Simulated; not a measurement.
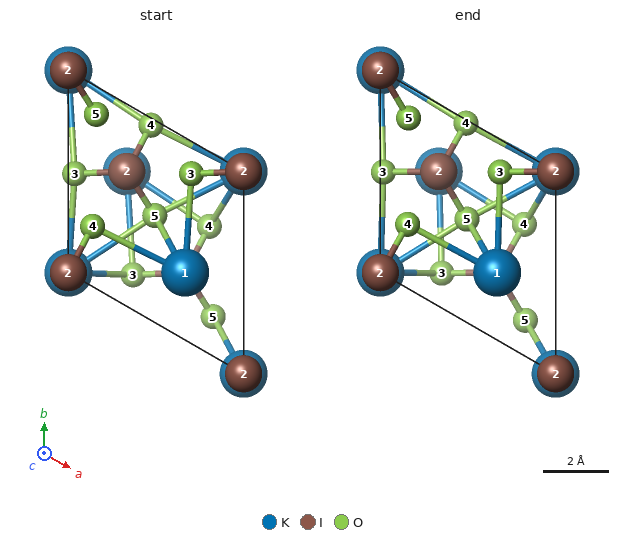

The structure of crystalline KIO$_{3}$ (set up in R3) (coarse preliminary run) before (left) and after (right) a relaxation, at one scale.

A ball-and-stick model of the conventional cell (3 times the calculation's cell), seen along the c axis. Lengths and directions refer to the drawn axes.

Case: input drawn at random.

The calculation used DFT revPBE, scalar-relativistic, plane waves, PAW.

Input
```yaml
crystal:
  lattice:
    - [3.1550989494, 1.8215972278, 2.6789994021]
    - [-3.1550989494, 1.8215972278, 2.6789994021]
    - [0.0, -3.6431944555, 2.6789994021]
  atoms:
    - { symbol: K, position: [0.505789, 0.505789, 0.505789] }
    - { symbol: I, position: [0.004742, 0.004742, 0.004742] }
    - { symbol: O, position: [0.599984, 0.035378, 0.057337] }
    - { symbol: O, position: [0.035378, 0.057337, 0.599984] }
    - { symbol: O, position: [0.057337, 0.599984, 0.035378] }
basis:
  ecutwfc: "15 Ry"
kpoints:
  mp_grid: { grid: [3, 3, 3] }
hamiltonian:
  xc: revpbe
scf:
  occupations: { method: fermi_dirac, width: "3000 K" }
output:
  forces: true
  stress: true
  eigenvalues: true
relax:
  adjacent_minimum: "off"
  f_tol: 0.03
  max_steps: 30
```

Launched with:
```bash
dft run input.yaml --threads 1 --pin off --max-ram 1331MiB --backend cpu --events-out ev --progress --plain --runs-dir out
```

What changed between the two?

Answer. The largest moves, 0.11 Å, are those of O3, O4 and O5. O3 goes roughly along −a. Largest moves by element: O 0.11 Å, I 0.02 Å, K 0.02 Å. The cell doesn't change. Near-neighbour distances that change, for instance: I2–O3 1.842 → 1.948 Å, K1–O3 3.264 → 3.204 Å, K1–O3 (another image) 2.992 → 2.948 Å, K1–O3 (another image) 3.127 → 3.169 Å. Bond angles that change, for instance: K1–O4–I2 99.4° → 95.7°, K1–O4–K1 161.7° → 163.8°, K1–O4–K1 92.5° → 94.5°. The space group stays R3 (No. 146). The energy falls by 51.1 meV per atom in 4 accepted moves (5 points after the start). The largest force component goes from 1.6 to 0.018 eV/Å. 1 step only repeated the SCF at the same geometry. The run took roughly 11 core-seconds on a shared host.

Limits of the set-up: the cutoff lies below the recommended one.
